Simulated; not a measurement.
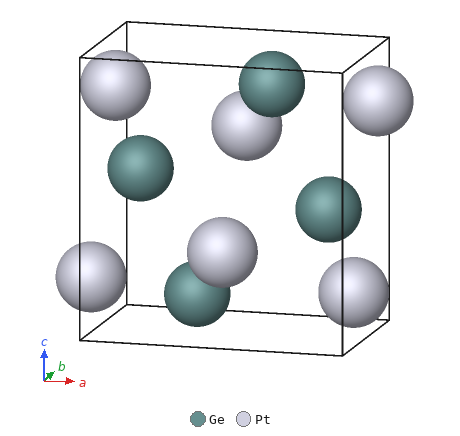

The figure gives a spheres-only picture of the atoms, viewed slightly off an axis. One simulation cell is outlined, and atoms on its boundary appear in each equivalent place.

```yaml
crystal:
  lattice:
    - [5.82882, 0.00000, 0.00000]
    - [0.00000, 3.74384, 0.00000]
    - [0.00000, 0.00000, 6.18917]
  atoms:
    - { symbol: Ge, position: [0.18671, 0.25000, 0.58748] }
    - { symbol: Ge, position: [0.31329, 0.75000, 0.08748] }
    - { symbol: Ge, position: [0.68671, 0.25000, 0.91252] }
    - { symbol: Ge, position: [0.81329, 0.75000, 0.41252] }
    - { symbol: Pt, position: [0.99813, 0.25000, 0.19298] }
    - { symbol: Pt, position: [0.50187, 0.75000, 0.69298] }
    - { symbol: Pt, position: [0.49813, 0.25000, 0.30702] }
    - { symbol: Pt, position: [0.00187, 0.75000, 0.80702] }
```

Electronic-structure method: DFT LDA, scalar-relativistic, plane waves, PAW. Parameters: a basis cut at 420 eV, Brillouin-zone sampling on a 6×10×6 mesh, Gaussian smearing of 0.1 eV, no spin polarisation.

> What net charge does each kind of atom have (Bader)?

Ge +0.60 e; Pt -0.60 e.

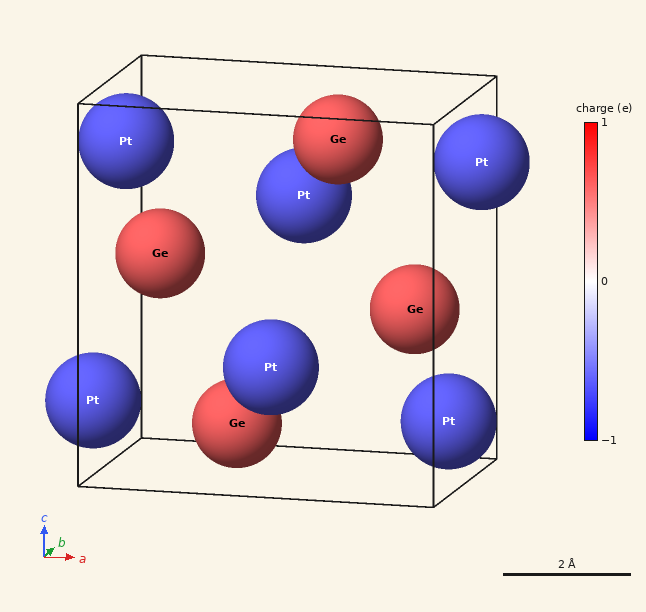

The atoms coloured by those charges.

The initial geometry was a structure as deposited in the Crystallography Open Database. Earlier steps of the study, as a rule a relaxation of our own, may have changed the cell and positions, so they can lie some per cent off the listed ones. A calculation with the program used it as input.

At this level of theory the run's own cell isn't at rest (stretched, at -10 GPa), so its distances can differ from those at equilibrium, the more so the softer the solid.

Timing: the LDA single point behind this (8 atoms in its input) needed 2.8 min of wall time on 2 threads of Arm Neoverse V2, with a peak memory of 1.5 GiB. Launch command: `dft run input.yaml --threads 2 --pin off --max-ram 5120MiB --backend cpu --events-out ev --progress --plain --runs-dir out`. The host was shared with other jobs. The program was a development build.
